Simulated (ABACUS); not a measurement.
Band-structure run of TaC (part 1 of 2)

System: TaC (2 atoms in the cell).
Method: Kohn-Sham DFT of a periodic cell, PBE, unnamed-code NC PBE, no spin polarisation (ABACUS 3.10.1).

The structure derives from an entry of the Crystallography Open Database.

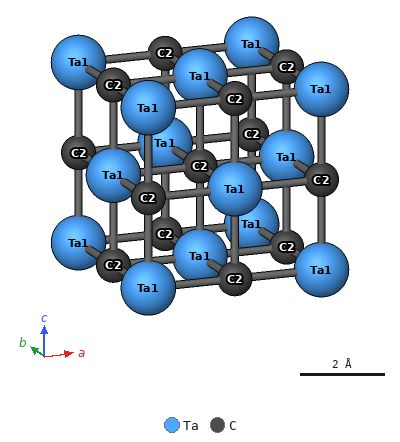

The structure as given in the input (ball-and-stick view of the cell 4 times as large as that of the calculation, set on its symmetry axes, seen slightly off an axis; atoms are numbered from 1 in the order of the input).

Input
```
INPUT_PARAMETERS
suffix              TaC
calculation         scf
basis_type          lcao
pseudo_dir          ./
orbital_dir         ./
symmetry            1
dft_functional      pbe
ecutwfc             100
pseudo_rcut         10
nspin               1
nbands              26
ks_solver           genelpa
smearing_method     fd
smearing_sigma      0.00367493
scf_thr             1e-07
scf_nmax            100
mixing_type         broyden
mixing_beta         0.7
cal_force           1
cal_stress          1
out_mul             1
out_chg             1
out_pot             2
out_elf             1
```

File STRU
```
ATOMIC_SPECIES
Ta 180.9479 Ta.upf
C 12.0110 C.upf

NUMERICAL_ORBITAL
Ta_confined-atom_7au_3s2p2d2f.orb
C_confined-atom_6au_2s2p1d.orb

LATTICE_CONSTANT
1.8897261246

LATTICE_VECTORS
0.0000000000 2.2230000000 2.2230000000
2.2230000000 0.0000000000 2.2230000000
2.2230000000 2.2230000000 0.0000000000

ATOMIC_POSITIONS
Cartesian

Ta
0.0
1
0.0000000000 0.0000000000 0.0000000000 1 1 1

C
0.0
1
2.2230000000 2.2230000000 2.2230000000 1 1 1
```

File KPT
```
K_POINTS
0
Gamma
9 9 9 0 0 0
```

Hardware: 4 threads of Intel Xeon (Sapphire Rapids), 16 GiB of memory available, shared host.

Launch command:
```bash
OMP_NUM_THREADS=1 mpirun -np 4 abacus > log
```

Log
```
ABACUS v3.10.1

               Atomic-orbital Based Ab-initio Computation at UStc

 ------------------------------------------------------------------------------------

 READING GENERAL INFORMATION
                           global_out_dir = OUT.TaC/
                           global_in_card = INPUT
                               pseudo_dir = ./
                              orbital_dir = ./
                                    DSIZE = 4
                                    GSIZE = 1

 READING UNITCELL INFORMATION
                                    ntype = 2
                  lattice constant (Bohr) = 1.88973
              lattice constant (Angstrom) = 1

 READING ATOM TYPE 1
                               atom label = Ta
                      L=0, number of zeta = 3
                      L=1, number of zeta = 2
                      L=2, number of zeta = 2
                      L=3, number of zeta = 2
             number of atom for this type = 1

 READING ATOM TYPE 2
                               atom label = C
                      L=0, number of zeta = 2
                      L=1, number of zeta = 2
                      L=2, number of zeta = 1
             number of atom for this type = 1

                        TOTAL ATOM NUMBER = 2
CARTESIAN COORDINATES ( UNIT =       1.889726124600 Bohr ).
    atom                   x                   y                   z     mag                  vx                  vy                  vz
tauc_Ta1            0.0000000000        0.0000000000        0.0000000000  0.0000        0.0000000000        0.0000000000        0.0000000000
tauc_C1            2.2230000000        2.2230000000        2.2230000000  0.0000        0.0000000000        0.0000000000        0.0000000000

                          Volume (Bohr^3) = 148.267
                             Volume (A^3) = 21.9709

 Lattice vectors: (Cartesian coordinate: in unit of a_0)
                   +0              +2.223              +2.223
               +2.223                  +0              +2.223
               +2.223              +2.223                  +0
 Reciprocal vectors: (Cartesian coordinate: in unit of 2 pi/a_0)
            -0.224921           +0.224921           +0.224921
            +0.224921           -0.224921           +0.224921
            +0.224921           +0.224921           -0.224921
 The esolver type has been set to : ksdft_lcao

                PAO radial cut off (Bohr) = 10

 Read in pseudopotential file is Ta.upf
                     pseudopotential type = NC
          exchange-correlation functional = PBE
                 nonlocal core correction = 1
                        valence electrons = 27
                                     lmax = 3
                           number of zeta = 5
                     number of projectors = 8
                           L of projector = 0
                           L of projector = 0
                           L of projector = 1
                           L of projector = 1
                           L of projector = 2
                           L of projector = 2
                           L of projector = 3
                           L of projector = 3
                PAO radial cut off (Bohr) = 10

 Read in pseudopotential file is C.upf
                     pseudopotential type = NC
          exchange-correlation functional = PBE
                 nonlocal core correction = 1
                        valence electrons = 4
                                     lmax = 1
                           number of zeta = 2
                     number of projectors = 4
                           L of projector = 0
                           L of projector = 0
                           L of projector = 1
                           L of projector = 1
     initial pseudo atomic orbital number = 21

 SETUP THE ELECTRONS NUMBER
            electron number of element Ta = 27
      total electron number of element Ta = 27
             electron number of element C = 4
       total electron number of element C = 4
            AUTOSET number of electrons:  = 31
                           occupied bands = 16
                                   NLOCAL = 46
                                   NBANDS = 26
                                   NBANDS = 26
                                   NLOCAL = 46

%%%%%%%%%%%%%%%%%%%%%%%%%%%%%%%%%%%%%%%%%%%%%%%%%%%%%%%%%%%%%%%%%%%%%%%%%%%%%%%%%%%%%%%%%%%%%%%%%%%%%%%%%%
 Warning: the number of valence electrons in pseudopotential > 5 for Ta: [Xe] 4f14 5d3 6s2
 Pseudopotentials with additional electrons can yield (more) accurate outcomes, but may be less efficient.
 If you're confident that your chosen pseudopotential is appropriate, you can safely ignore this warning.
%%%%%%%%%%%%%%%%%%%%%%%%%%%%%%%%%%%%%%%%%%%%%%%%%%%%%%%%%%%%%%%%%%%%%%%%%%%%%%%%%%%%%%%%%%%%%%%%%%%%%%%%%%

 SETUP THE PLANE WAVE BASIS
 energy cutoff for charge/potential (unit:Ry) = 400
            fft grid for charge/potential = [ 40, 40, 40 ]
                        fft grid division = [ 5, 5, 5 ]
        big fft grid for charge/potential = [ 8, 8, 8 ]
                                     nbxx = 128
                                     nrxx = 16000

 SETUP PLANE WAVES FOR CHARGE/POTENTIAL
                    number of plane waves = 19987
                         number of sticks = 967

 PARALLEL PW FOR CHARGE/POTENTIAL
     PROC   COLUMNS(POT)             PW
        1            241           4997
        2            241           4997
        3            244           4996
        4            241           4997
 --------------- sum -------------------
        4            967          19987
                            number of |g| = 240
                                  max |g| = 36.1716
                                  min |g| = 0.151769

----------- Double Check Mixing Parameters Begin ------------
mixing_type: broyden
mixing_beta: 0.7
mixing_gg0: 1
mixing_gg0_min: 0.1
mixing_ndim: 8
----------- Double Check Mixing Parameters End ------------

 LATTICE VECTORS: (CARTESIAN COORDINATE: IN UNIT OF A0)
                   +0              +2.223              +2.223
               +2.223                  +0              +2.223
               +2.223              +2.223                  +0
                       right hand lattice = 1
                                   NORM_A = 3.1438
                                   NORM_B = 3.1438
                                   NORM_C = 3.1438
                           ALPHA (DEGREE) = 60
                           BETA  (DEGREE) = 60
                           GAMMA (DEGREE) = 60

 The lattice vectors have been changed (STRU_SIMPLE.cif)

(for optimal symmetric configuration:)
                             BRAVAIS TYPE = 3
                     BRAVAIS LATTICE NAME = 03. Cubic F (face-centered)
                                    ibrav = 3
                                    IBRAV = 3
                                  BRAVAIS = FACE CENTERED CUBIC
                       LATTICE CONSTANT A = 4.446
Original cell was already a primitive cell.
                        ROTATION MATRICES = 48
              PURE POINT GROUP OPERATIONS = 48
                   SPACE GROUP OPERATIONS = 48
                              POINT GROUP = O_h
               POINT GROUP IN SPACE GROUP = O_h

 SETUP K-POINTS
                                    nspin = 1
                   Input type of k points = Monkhorst-Pack(Gamma)
                                   nkstot = 729
                       right hand lattice = 1
(for reciprocal lattice: )
                             BRAVAIS TYPE = 2
                     BRAVAIS LATTICE NAME = 02. Cubic I (body-centered)
                                    ibrav = 2
                       right hand lattice = 1
(for k-lattice: )
                             BRAVAIS TYPE = 2
                     BRAVAIS LATTICE NAME = 02. Cubic I (body-centered)
                                    ibrav = 2
                       right hand lattice = 1
                        ROTATION MATRICES = 48
                               nkstot_ibz = 35
K-POINTS REDUCTION ACCORDING TO SYMMETRY
     IBZ    DIRECT_X    DIRECT_Y    DIRECT_Z  WEIGHT  ibz2bz
       1  0.00000000  0.00000000  0.00000000  0.0014       0
       2  0.11111111  0.11111111  0.11111111  0.0110       1
       3  0.22222222  0.22222222  0.22222222  0.0110       2
       4  0.33333333  0.33333333  0.33333333  0.0110       3
       5  0.44444444  0.44444444  0.44444444  0.0110       4
       6  0.11111111  0.11111111  0.00000000  0.0082      10
       7  0.22222222  0.22222222  0.11111111  0.0329      11
       8  0.33333333  0.33333333  0.22222222  0.0329      12
       9  0.44444444  0.44444444  0.33333333  0.0329      13
      10 -0.44444444  0.44444444  0.44444444  0.0329      14
      11  0.44444444  0.33333333  0.33333333  0.0329      15
      12  0.22222222  0.22222222  0.33333333  0.0329      16
      13  0.22222222  0.11111111  0.11111111  0.0165      17
      14  0.22222222  0.22222222  0.00000000  0.0082      20
      15  0.33333333  0.11111111  0.33333333  0.0329      21
      16  0.44444444  0.44444444  0.22222222  0.0329      22
      17 -0.33333333  0.44444444  0.44444444  0.0329      23
      18 -0.44444444  0.33333333  0.33333333  0.0329      24
      19  0.44444444  0.22222222  0.22222222  0.0165      25
      20  0.33333333  0.33333333  0.00000000  0.0082      30
      21  0.44444444  0.44444444  0.11111111  0.0329      31
      22 -0.22222222  0.44444444  0.44444444  0.0329      32
      23 -0.33333333  0.33333333  0.33333333  0.0165      33
      24  0.44444444  0.44444444  0.00000000  0.0082      40
      25 -0.11111111  0.44444444  0.44444444  0.0165      41
      26  0.33333333  0.11111111  0.22222222  0.0329     102
      27  0.44444444  0.33333333  0.22222222  0.0658     103
      28 -0.44444444  0.44444444  0.33333333  0.0658     104
      29  0.44444444  0.33333333  0.11111111  0.0329     112
      30 -0.44444444  0.44444444  0.22222222  0.0658     113
[... 5 further k points ...]

                               nkstot now = 35
[... K-POINTS DIRECT COORDINATES: 35 rows ...]

           k-point number in this process = 35
       minimum distributed K point number = 35
[... stars of the k points ...]

[... K-POINTS CARTESIAN COORDINATES: 35 rows ...]

[... K-POINTS DIRECT COORDINATES: 35 rows ...]

 SETUP PLANE WAVES FOR WAVE FUNCTIONS
     energy cutoff for wavefunc (unit:Ry) = 100
              fft grid for wave functions = [ 40, 40, 40 ]
                    number of plane waves = 3479
                         number of sticks = 301

 PARALLEL PW FOR WAVE FUNCTIONS
     PROC   COLUMNS(POT)             PW
        1             75            869
        2             75            869
        3             75            869
        4             76            872
 --------------- sum -------------------
        4            301           3479

 SET NONLOCAL PSEUDOPOTENTIAL PROJECTORS
 SET NONLOCAL PSEUDOPOTENTIAL PROJECTORS
 max number of nonlocal projetors among all species is 8

 -------------------------------------------
 SELF-CONSISTENT
 -------------------------------------------

 SETUP SEARCHING RADIUS FOR PROGRAM TO SEARCH ADJACENT ATOMS
                  longest orb rcut (Bohr) = 7
   longest nonlocal projector rcut (Bohr) = 2.34
                     search radius (Bohr) = 18.7
              searching radius is (Bohr)) = 18.7
         searching radius unit is (Bohr)) = 1.89
                         PeriodicBoundary = 1
                        Radius(unit:lat0) = 9.89
                                   glayer = [ 5, 5, 5 ]
                             glayer_minus = [ 4, 4, 4 ]

Find the coordinate range of the input atom(unit:lat0).
                                  min_tau = [ -17.8, -17.8, -17.8 ]
                                  max_tau = [ 20, 20, 20 ]
                                BoxNumber = [ 9, 9, 9 ]

 SETUP EXTENDED REAL SPACE GRID FOR GRID INTEGRATION
                          real space grid = [ 40, 40, 40 ]
                 big cell numbers in grid = [ 8, 8, 8 ]
             meshcell numbers in big cell = [ 5, 5, 5 ]
                        extended fft grid = [ 12, 12, 12 ]
                dimension of extened grid = [ 33, 33, 33 ]
                            UnitCellTotal = 125
              Atom number in sub-FFT-grid = 2
    Local orbitals number in sub-FFT-grid = 46
                                ParaV.nnr = 47913
                                 init_chg = atomic

 LCAO ALGORITHM --------------- ION=   1  ELEC=   1--------------------------------

 Density error is 0.0774383926039
----------------------------------------------------------
     Energy           Rydberg                 eV
----------------------------------------------------------
 E_KohnSham     -604.7938047932      -8228.6418602873
 E_Harris       -613.5578280379      -8347.8825138195
 E_Fermi        1.9757188512         26.8810340228
----------------------------------------------------------

 LCAO ALGORITHM --------------- ION=   1  ELEC=   2--------------------------------

 Density error is 0.0650717750736
----------------------------------------------------------
     Energy           Rydberg                 eV
----------------------------------------------------------
 E_KohnSham     -604.9486396129      -8230.7484960841
 E_Harris       -596.9098724435      -8121.3754576848
 E_Fermi        1.9690487757         26.7902829890
----------------------------------------------------------

 LCAO ALGORITHM --------------- ION=   1  ELEC=   3--------------------------------

 Density error is 0.00802822268969
```

Timing: the PBE band structure behind this (2 atoms in its input) took 6.7 s of wall time on 4 MPI ranks of Intel Xeon Platinum 8488C (Sapphire Rapids). The machine was shared, so the time is rough.
